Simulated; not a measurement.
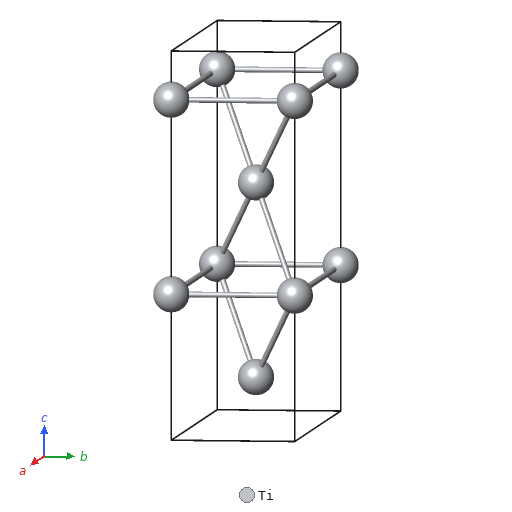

System: Ti, space group Im-3m (No. 229). The picture shows the cell.

Structure:
```yaml
crystal:
  lattice:
    - [-1.64100, 1.64100, -1.64100]
    - [-1.64100, -1.64100, 1.64100]
    - [0.00000, 6.56400, 6.56400]
  atoms:
    - { symbol: Ti, position: [0.00000, 0.00000, 0.87500] }
    - { symbol: Ti, position: [0.50000, 0.50000, 0.12500] }
    - { symbol: Ti, position: [0.00000, 0.00000, 0.37500] }
    - { symbol: Ti, position: [0.50000, 0.50000, 0.62500] }
```

Calculation: rigid opening of a crystal across a plane by lengthening cell vector c along the normal, one cut a cell, unrelaxed, by plane-wave density functional theory with PAW datasets, free energies less that of the undisturbed cell; scalar-relativistic. Level: r2SCAN, no spin polarisation.

wave cutoff 500 eV; k mesh 17×17×5; occupations Gaussian; smearing width 0.15 eV; k shift (0, 0, 0) (mesh steps); start as given; height of the cut 0 (fraction of cell vector c).

Describe the result: the separation energy and traction against opening. The opening takes the values −0.30, −0.15, 0.00, 0.25, 0.50, 0.75, 1.00, 1.50, 2.00, 3.00, 4.50, 6.00 Å.

The energy levels off at about 4090 mJ/m², the work of separating the two rigid halves, or 2040 mJ/m² for each new face on average. The energy rises on both sides of the starting structure, which is therefore the lowest of these points. The separation energy is 158.3 mJ/m² at opening −0.30 Å and 4087.2 mJ/m² at 6.00 Å; the lowest computed point is at opening 0.00 Å (0.0 mJ/m²), and no other minimum shows. The traction goes from −15.16 GPa at opening −0.30 Å to 0.09 GPa at 6.00 Å, not monotonically, with a high of 18.66 GPa at 1.00 Å. The greatest sampled traction is 18.7 GPa.

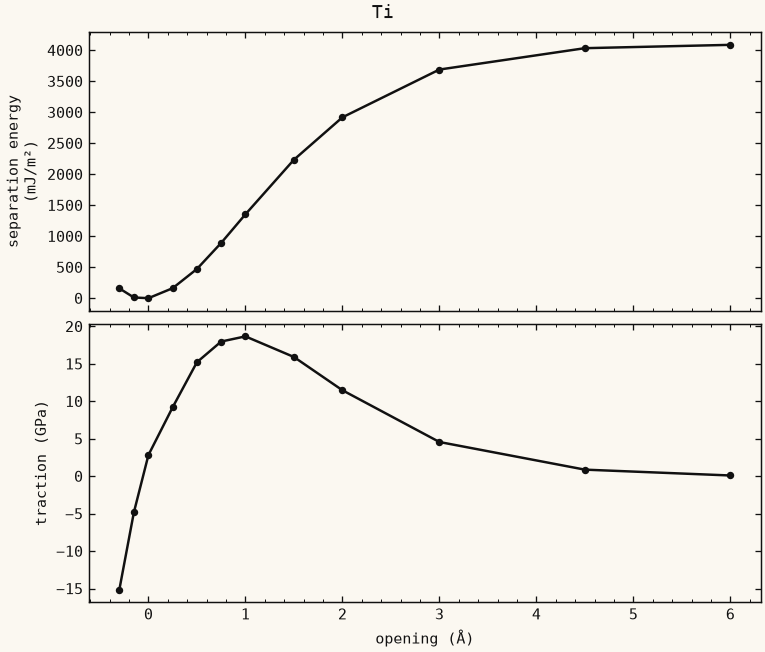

Note: reference crystal is not relaxed.

Timing: 12 of the runs behind this (r2SCAN single point; inputs of 4 atoms) took 23 to 63 s of wall time each (median 28 s), on 2 threads of Intel Xeon Platinum 8488C (Sapphire Rapids). Launch command: `dft run input.yaml --threads 2 --pin off --max-ram 5120MiB --backend cpu --events-out ev --progress --plain --runs-dir out`. The hosts were shared, and the program was a development build.
